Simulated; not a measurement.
System: HfPbO₃, space group Pm-3m (No. 221).

Structure:
```
CELL_PARAMETERS angstrom
4.13233 0.00000 0.00000
0.00000 4.13233 0.00000
0.00000 0.00000 4.13233
ATOMIC_POSITIONS crystal
Hf 0.50000 0.50000 0.50000
Pb 0.00000 0.00000 0.00000
O 0.00000 0.50000 0.50000
O 0.50000 0.00000 0.50000
O 0.50000 0.50000 0.00000
```

How it was computed, with an electronic-structure code: third-order Birch-Murnaghan fit to density functional energies at scaled volumes of the given relaxed cell, shape and atoms relaxed at each volume (as far as symmetry leaves them free); energies count from the fitted minimum; plane waves with PAW datasets, Γ-centred k mesh. Level: r2SCAN, no spin polarisation.

```
       setting     value
   wave cutoff    500 eV
        k mesh     6×6×6
   occupations  Gaussian
smearing width   0.02 eV
```

Describe the result: the energy above the minimum against volume. The volume takes the values 12.419, 12.843, 13.266, 13.689, 14.113, 14.536, 14.960, 15.524 Å³/atom.

A third-order Birch–Murnaghan fit gives V0 = 14.11 Å³/atom, B0 = 179 GPa and B′ = 4.3. The energy above the minimum is 141.5 meV/atom at volume 12.419 Å³/atom and 66.7 meV/atom at 15.524 Å³/atom; the lowest computed point is at volume 14.113 Å³/atom (0.0 meV/atom), and no other minimum shows.

```json
{"volume (Å³/atom)": "12.419", "energy above the minimum (meV/atom)": "141.5"}
{"volume (Å³/atom)": "12.843", "energy above the minimum (meV/atom)": "75.0"}
{"volume (Å³/atom)": "13.266", "energy above the minimum (meV/atom)": "31.4"}
{"volume (Å³/atom)": "13.689", "energy above the minimum (meV/atom)": "7.4"}
{"volume (Å³/atom)": "14.113", "energy above the minimum (meV/atom)": "0.0"}
{"volume (Å³/atom)": "14.536", "energy above the minimum (meV/atom)": "6.8"}
{"volume (Å³/atom)": "14.960", "energy above the minimum (meV/atom)": "25.7"}
{"volume (Å³/atom)": "15.524", "energy above the minimum (meV/atom)": "66.7"}
```

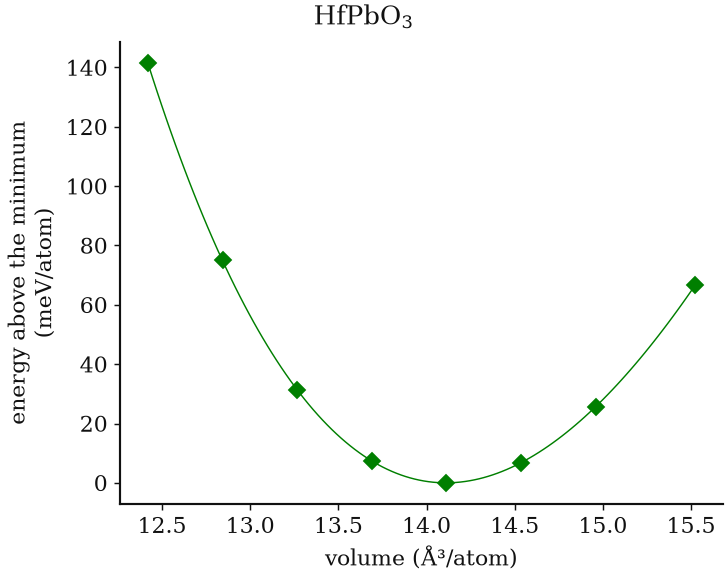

Wall times with 5 atoms in the input, where recorded: r2SCAN single point (7 runs), 12 to 17 s each; r2SCAN cell relaxation, 47 s. They ran on 2 threads of Intel Xeon at 2.5 GHz (Skylake/Cascade Lake). Launch command: `dft run input.yaml --threads 2 --pin off --max-ram 5120MiB --backend cpu --events-out ev --progress --plain --runs-dir out`. Each time covers all that its run computed. The hosts were shared with other jobs. The program was a development build.
